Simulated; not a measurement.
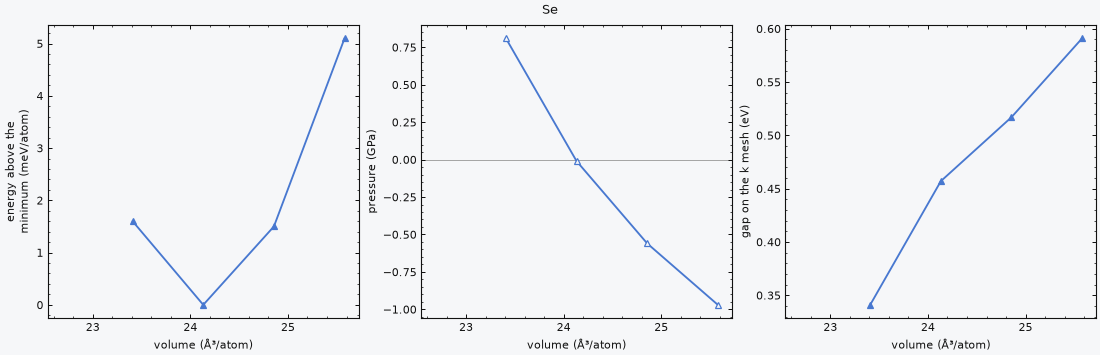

The figure shows the energy above the minimum, pressure and gap on the k mesh against volume for Se, space group P3_121 (No. 152).

The given structure:
```
CELL_PARAMETERS angstrom
4.04152 0.00000 0.00000
-2.02076 3.50006 0.00000
0.00000 0.00000 5.11790
ATOMIC_POSITIONS crystal
Se 0.24864 0.00000 0.33333
Se 0.00000 0.24864 0.66667
Se 0.75136 0.75136 0.00000
```

Calculation: third-order Birch-Murnaghan fit to density functional energies at scaled volumes of the given relaxed cell, shape and atoms relaxed at each volume (as far as symmetry leaves them free); energies count from the fitted minimum; plane waves with PAW datasets, Γ-centred k mesh. Level: PBEsol, no spin polarisation.

wave cutoff 420 eV; k mesh 12×12×8; occupations Gaussian; smearing width 0.02 eV.

The point at volume 22.684 Å³/atom is left out of the plot. What does the calculation give there?

```tsv
volume (Å³/atom)	energy above the minimum (meV/atom)	pressure (GPa)	gap on the k mesh (eV)
22.684	7.4	1.89	0.250
```

Note: a crossing between the sampled k points may be missed; pressure derivative unusual.

Time and hardware: 5 of the runs behind this (inputs of 3 atoms) needed 12 to 84 s of wall time each (median 75 s), on 1 to 4 threads of Intel Xeon Platinum 8259CL (Skylake/Cascade Lake) or Intel Xeon Platinum 8488C (Sapphire Rapids). The hosts were shared, so the times are rough. The program was a development build.
